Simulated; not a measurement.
## Electronic structure of NbN in real space

The calculation's input:

```
crystal:
  lattice:
    - [0.0, 2.207194387, 2.207194387]
    - [2.207194387, 0.0, 2.207194387]
    - [2.207194387, 2.207194387, 0.0]
  atoms:
    - { symbol: Nb, position: [0.5, 0.5, 0.5] }
    - { symbol: "N", position: [0.0, 0.0, 0.0] }
basis:
  ecutwfc: 500
kpoints:
  mp_grid: { grid: [16, 16, 16] }
hamiltonian:
  xc: r2scan
scf:
  occupations: { method: gaussian, width: 0.1 }
output:
  forces: true
  stress: true
  eigenvalues: true
  write_density: true
  write_potential: true
  elf: true
  volumetric_format: npy
relax:
  adjacent_minimum: "off"
  f_tol: 0.01
  max_steps: 60
  cell: { stress_tol: 0.1 }
```

Run with:

```sh
dft run input.yaml --threads 1 --pin off --max-ram 2560MiB --backend cpu --events-out ev --progress --plain --runs-dir out
```

Below, planes, directions and counts refer to the conventional cell (a = 4.41 Å, b = 4.41 Å, c = 4.41 Å, α = 90.00°, β = 90.00°, γ = 90.00°).

The fields are those of the run's last geometry, not of the input's.

Space group Fm-3m.

The calculation used DFT r2SCAN, scalar-relativistic, plane waves, PAW.

The density is the valence pseudo-density of a PAW calculation; it isn't the true density close to the nuclei.

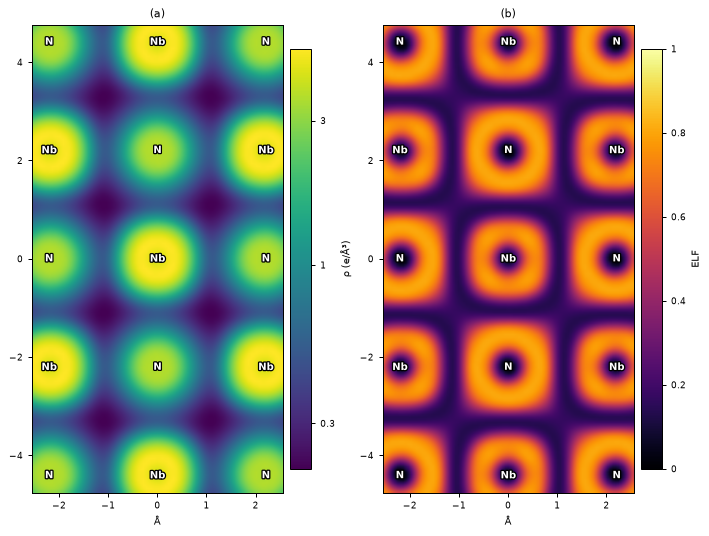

Figure 1. (a) valence charge density (pseudo); (b) electron localisation function on the (010) plane of the conventional cell.

Interpret the plot.

Answer. Atoms in the plane: Nb and N.
Nb–N (2.21 Å): ρ is about 0.53 e/Å³ halfway; the ELF peaks at about 0.80 in the valence shell of N, 0.6 Å from its nucleus, and is about 0.15 at the midpoint (no shared electron pair shows on this line).
Between the atoms the lowest density in this plane is 0.21 e/Å³.
The features right at Nb lie inside the PAW spheres, where the map follows smoothed inner orbitals and isn't to be read closely.

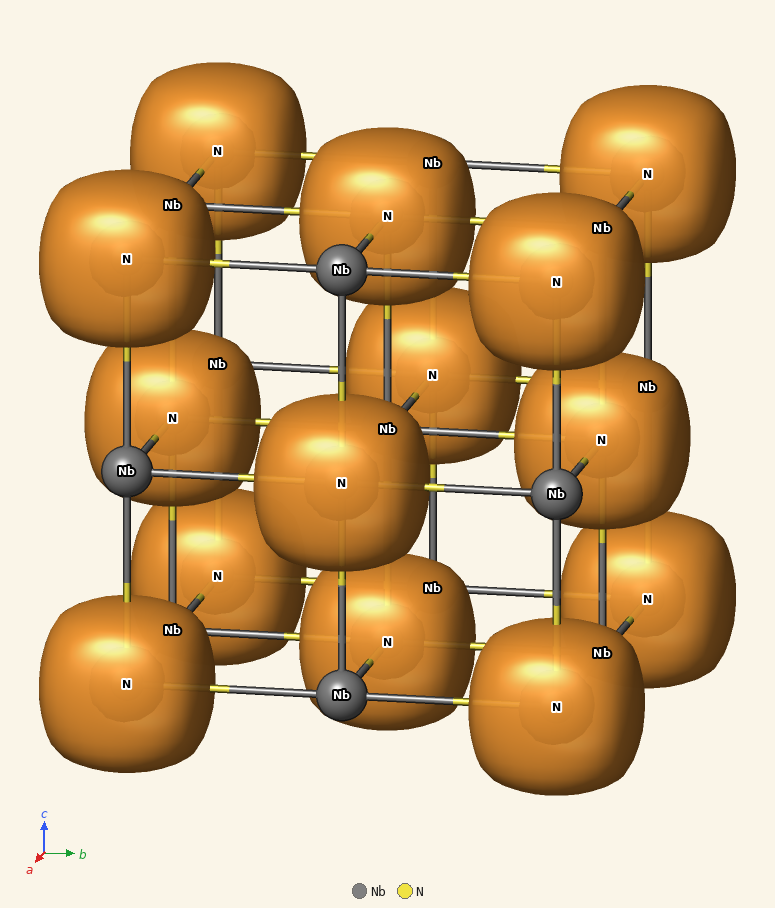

Figure 2. Isosurface of the electron localisation function at 0.6 (orange), seen slightly off an axis. Core shells and regions of very low density are left out. Sticks mark near contacts.

Identify the bonds, lone pairs and shells in this picture.

Answer. At this value the surface marks out four regions wrapped around N (the valence shell of each), counted in one cell of 8 atoms. Regions shared between cells count once.

Does the calculation make it a metal, or give it a gap?

Answer. It has no gap at the Fermi level in this calculation; for some compounds with open d or f shells that is a failure of the functional, or of the magnetic order tried, and not a property.

The r2SCAN cell relaxation behind this (2 atoms in its input) took 27 s of wall time on one thread of Arm Neoverse V1, with a peak memory of 0.42 GiB. The host was shared with other jobs. The program was a development build.
